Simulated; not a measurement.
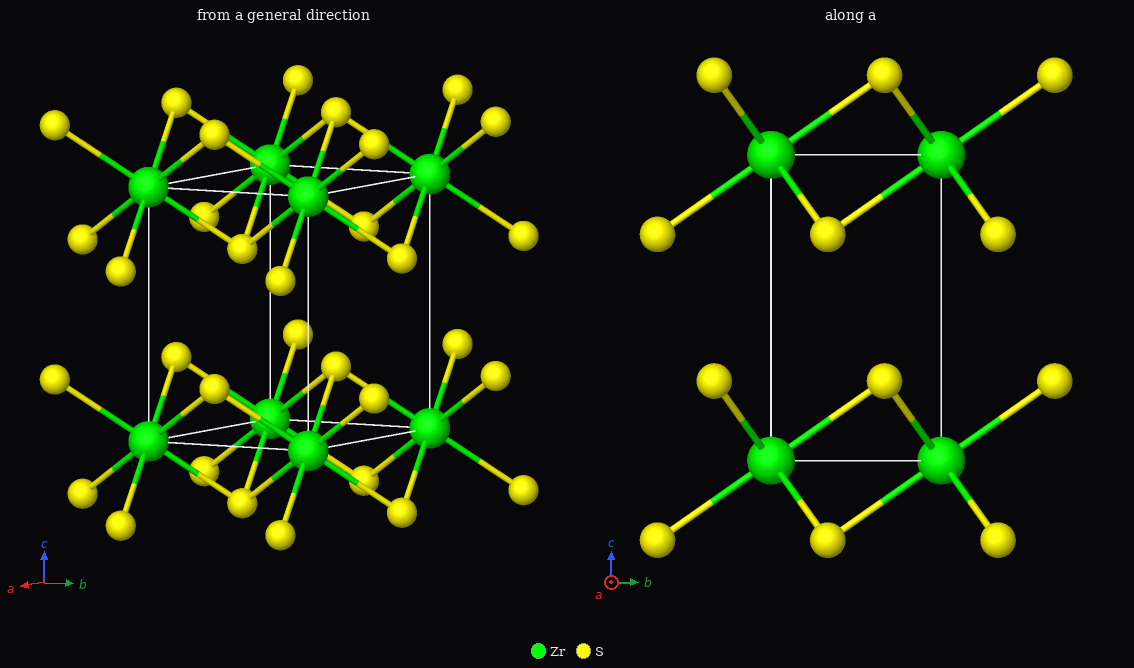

Crystal structure, ball-and-stick style, seen from a general direction and along the a axis. The parallelepiped is the conventional unit cell. Some atoms of the next cells are drawn as well.

Cell dimensions are a = 3.62 Å, b = 3.62 Å, c = 5.63 Å, α = 90.00°, β = 90.00°, γ = 120.00°.

The composition is ZrS2.

Identify the space group.

Answer. P-3m1 (No. 164), with Zr on 1a and S on 2d.

What is the name of this structure type?

Answer. Cadmium iodide (CdI₂, 1T) type.

What are the neighbours of Zr?

Answer. Six S in an octahedral arrangement at about 2.6 Å. Not all metal-metal contacts are counted.

What lies around S?

Answer. Three Zr in a trigonal pyramidal arrangement at about 2.6 Å.

Is the bonded network molecular, chain-like, layered or three-dimensional?

Answer. The bonds build ZrS2 layers parallel to (001).

The structure was taken from a structure as deposited in the Crystallography Open Database. The cell was then strained or its atoms displaced on purpose. It was run through an electronic-structure code as a DFT input.

Cost: the PBE+D3(BJ) phonon run behind this took 4.9 min of wall time on one thread of Intel Xeon Platinum 8259CL (Skylake/Cascade Lake), with a peak memory of 1.4 GiB. The host was shared, so the time is rough. The program was a development build.
